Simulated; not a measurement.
Consider SiNi.

Input file:

```
crystal:
  lattice:
    - [5.1540864102, 0.0, 0.0]
    - [0.0, 3.3754899888, 0.0]
    - [0.0, 0.0, 5.6197139747]
  atoms:
    - { symbol: Si, position: [0.3212470398, 0.75, 0.084078129] }
    - { symbol: Si, position: [0.1787529602, 0.25, 0.584078129] }
    - { symbol: Si, position: [0.8212470398, 0.75, 0.415921871] }
    - { symbol: Si, position: [0.6787529602, 0.25, 0.915921871] }
    - { symbol: Ni, position: [0.0082175838, 0.25, 0.1884869323] }
    - { symbol: Ni, position: [0.4917824162, 0.75, 0.6884869323] }
    - { symbol: Ni, position: [0.5082175838, 0.25, 0.3115130677] }
    - { symbol: Ni, position: [0.9917824162, 0.75, 0.8115130677] }
basis:
  ecutwfc: 420
kpoints:
  mp_grid: { grid: [8, 12, 8] }
hamiltonian:
  xc: pbe
scf:
  occupations: { method: gaussian, width: 0.15 }
output:
  forces: true
  stress: true
  eigenvalues: true
  write_density: true
  write_potential: true
  elf: true
  volumetric_format: npy
```

Command:

```sh
dft run input.yaml --threads 2 --pin off --max-ram 5120MiB --backend cpu --events-out ev --progress --plain --runs-dir out
```

Below, planes, directions and counts refer to the conventional cell (a = 5.15 Å, b = 3.38 Å, c = 5.62 Å, α = 90.00°, β = 90.00°, γ = 90.00°).

Space group Pnma; computed without spin polarisation.

Computed with DFT PBE, scalar-relativistic, plane waves, PAW.

What can the converged valence pseudo-density and electron localisation function tell about the bonding?

Answer. Si–Ni (2.29 Å): ρ is about 0.49 e/Å³ halfway; the ELF peaks at about 0.70 in the valence shell of Si, 0.9 Å from its nucleus, and is about 0.50 at the midpoint.
Si–Ni (2.39 Å): the density is about 0.43 e/Å³ at the midpoint; the ELF peaks at about 0.70 in the valence shell of Si, 0.9 Å from its nucleus, and is about 0.50 at the midpoint.

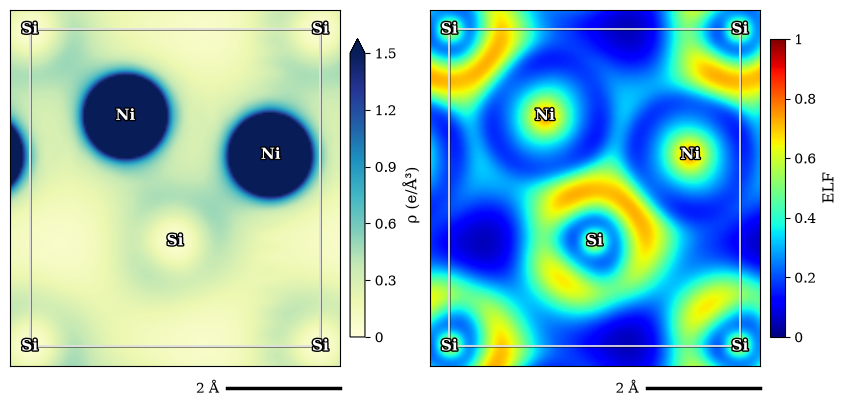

Computed valence pseudo-density and electron localisation function on the (010) plane of the conventional cell, in this order. 

In a PAW calculation such maps are meaningful between the atoms, not at the nuclei.

Run time: a run of the PBE single point behind this (8 atoms in its input) took 81 s of wall time on 2 threads of Intel Xeon at 2.5 GHz (Skylake/Cascade Lake), with a peak memory of 0.84 GiB. The host was shared, and the program was a development build.
